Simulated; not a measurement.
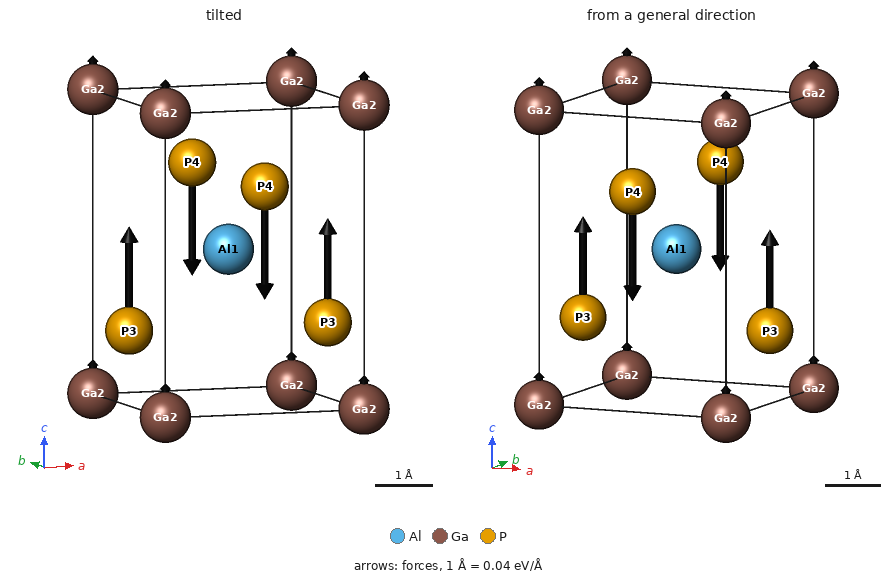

Crystal structure, spheres-only style, seen slightly off an axis and from a general direction. The wireframe shows the simulation cell. The arrows are the computed forces on the atoms.

System: AlGaP$_{2}$. Electronic-structure method: unnamed code, DFT, HSE06, plane waves, PAW. Parameters: plane waves up to 420 eV, a 4×4×4 sampling of the Brillouin zone, no spin polarisation.

Question: Are the atoms in equilibrium?

Answer: No. The atoms still feel forces of up to about 0.065 eV/Å, above a usual threshold of 0.01 to 0.03 eV/Å.

The structure comes from a structure listed in the Materials Project. The cell was then strained or its atoms displaced on purpose. It was run through an electronic-structure code as a DFT input.

The HSE06 single point behind this (4 atoms in its input) needed 32 s on 4 threads of Intel Xeon Platinum 8488C (Sapphire Rapids), with a peak memory of 1.7 GiB. The host was shared, and the program was a development build.
